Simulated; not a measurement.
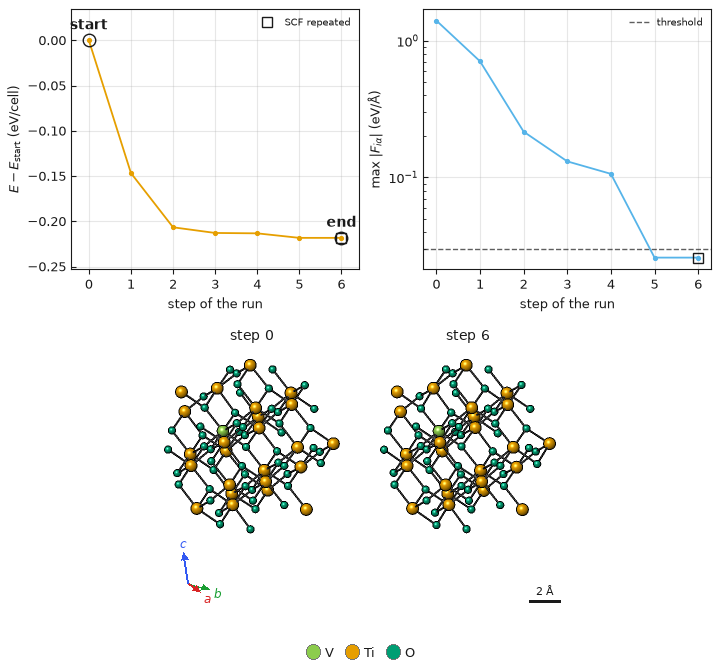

First and last geometry of a relaxation of a defect cell of composition Ti₉VO₂₀ (cell charge +1), with the history of the run. A ball-and-stick model of the atoms within 5.8 Å of the atom that moves most (axes of the cell of the calculation), seen slightly off an axis.

Computed with DFT PBEsol, scalar-relativistic, plane waves, PAW. Set-up: plane-wave cutoff 420 eV; k-point mesh 2 × 2 × 2; occupations gaussian; smearing width 0.02 eV; mesh shifted by (0.5, 0.5, 0.5); collinear spin; atoms relaxed in a fixed cell; force threshold 0.03 eV/Å; at most 40 steps.

> Did the run converge, and what did it change?

It converged. The energy falls by 0.218 eV per cell of the calculation in 5 accepted moves (6 points after the start). The largest force component goes from 1.4 to 0.026 eV/Å. 1 step only repeated the SCF at the same geometry. The largest moves, 0.060 Å, are those of O atoms. Largest moves by element: O 0.060 Å, Ti 0.024 Å. V stays in place. The cell doesn't change. Some distances before and after: O–Ti 1.914 → 1.980 Å, O–V 1.916 → 1.858 Å, O–Ti 1.997 → 2.037 Å, Ti–Ti 3.023 → 3.057 Å. Bond angles that change, for instance: Ti–O–Ti 101.8° → 104.2°, Ti–O–Ti 101.2° → 99.1°. The program noted that the starting moments weren't kept. The run took 100 s on 8 threads of Arm Neoverse N1, with other jobs on the host, peak memory 1.7 GiB.

Limits of the set-up: the periodic images lie only 7.6 Å apart, so the values are limited by the cell's size; the cell is charged, on a uniform background, and energies carry no finite-size correction.
